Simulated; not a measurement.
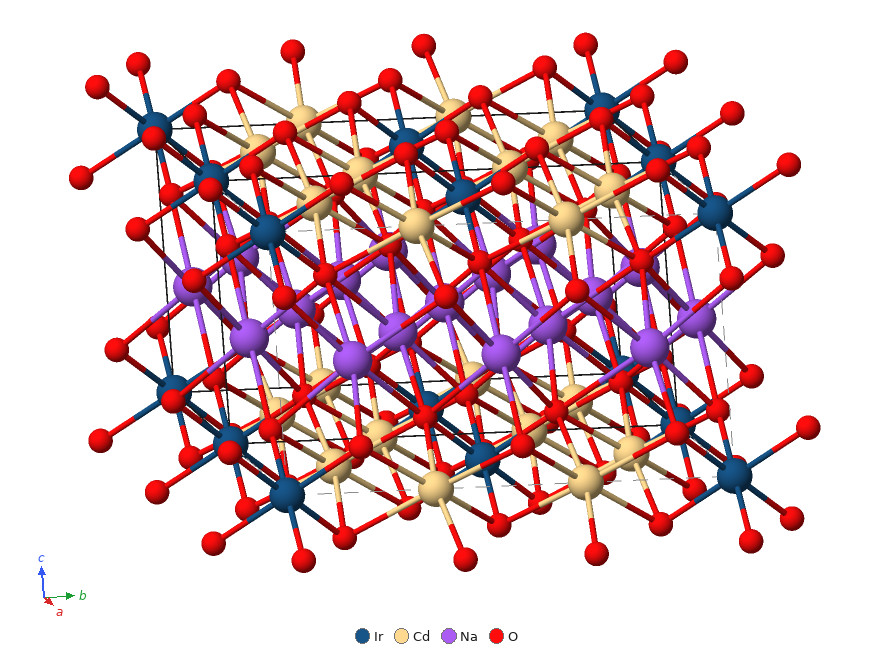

A ball-and-stick rendering, viewed slightly off an axis. Shown are 2×1×1 repeats of the conventional unit cell, one of them outlined in solid lines. Some neighbours outside the box are added.

Lattice: a = 5.73 Å, b = 9.91 Å, c = 5.76 Å, α = 90.00°, β = 109.95°, γ = 90.00°.

Bond cut-offs: Cd–O up to 2.73 Å, Ir–O up to 2.56 Å, Na–O up to 3.00 Å (cut-off distances).

The composition is Na$_{3}$Cd$_{2}$IrO$_{6}$.

> Give the crystal system and centring.

Base-centred monoclinic.

> Describe the environment of the O atoms.

Each O has three Na, two Cd and one Ir in a distorted octahedral arrangement (about 2.4 to 2.7 Å to Na, 2.3 Å to Cd, 2.0 Å to Ir).

> Give the coordination environment of Cd.

Each Cd has six O in a distorted octahedral arrangement at about 2.3 Å.

> What extended units do the bonds make?

With all bonds counted the structure is a three-dimensional framework. Leaving out the bonds to Na, what remains is Cd2IrO6 layers parallel to (001).

About the cell: it is a structure as deposited in the Crystallography Open Database, scaled to 103.8 % of the listed volume, and it is unrelaxed. It went into a calculation with the program.

At this level of theory the cell isn't at rest (stretched, at -5 GPa), so its distances can differ from those at equilibrium, the more so the softer the solid.

Run time: the run behind this (12 atoms in its input) took 46 s (wall time) on one thread (processor not recorded). The program was a development build.
